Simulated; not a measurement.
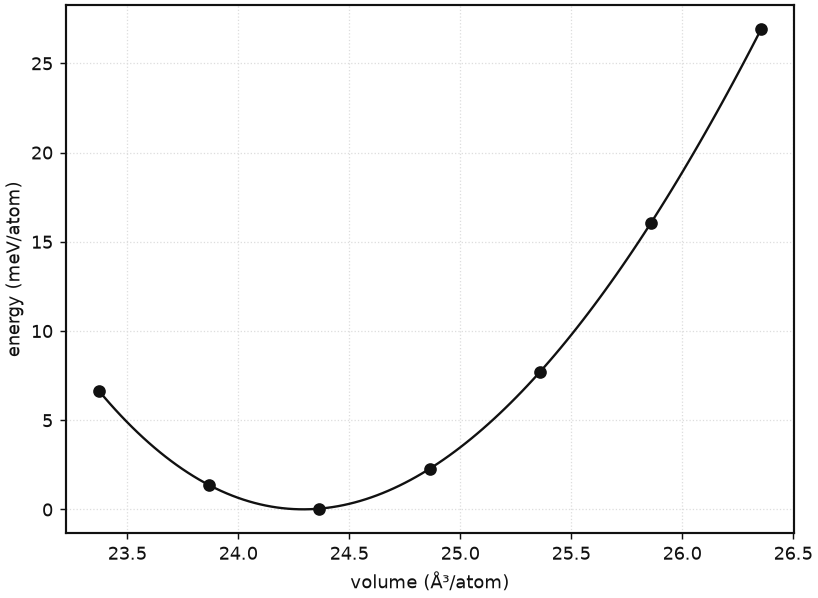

The picture above shows the energy against volume for SnS, space group Cmcm (No. 63).

The given structure:
```xyz
4
Lattice="2.0740 -5.7400 0.0000 2.0740 5.7400 0.0000 0.0000 0.0000 4.1770" Properties=species:S:1:pos:R:3 pbc="T T T"
Sn    2.0740    4.3624    3.1327
Sn    2.0740   -4.3624    1.0442
S     2.0740    1.7335    3.1327
S     2.0740   -1.7335    1.0442
```

Computed with an electronic-structure code: plane-wave DFT, no spin polarisation; energies at scaled volumes of the given cell, shape and fractions fixed, counted from the fit's minimum, third-order Birch-Murnaghan fit. Level: PBE.

```tsv
setting	value
k mesh	7×7×7
occupations	Fermi–Dirac
smearing width	0.05 eV
potentials	SPMS NC
wave cutoff	544.2 eV
density cutoff	2177 eV
```

From this curve and the settings, what does the calculation give for the pressure at the same points?

The pressure falls from 2.39 GPa at volume 23.37 Å³/atom to −3.89 GPa at 26.35 Å³/atom, and changes sign near 24.30 Å³/atom.

| volume (Å³/atom) | pressure (GPa) |
| --- | --- |
| 23.37 | 2.39 |
| 23.87 | 1.04 |
| 24.37 | −0.17 |
| 24.86 | −1.26 |
| 25.36 | −2.23 |
| 25.86 | −3.11 |
| 26.35 | −3.89 |

Keep in mind: shape and atomic fractions are frozen while scaling, which makes layered, chain and framework solids too stiff.

Run time: the PBE equation of state behind this (4 atoms in its input) took 49 s on 2 threads of Arm Neoverse V1. The host was shared, and the program was a development build.
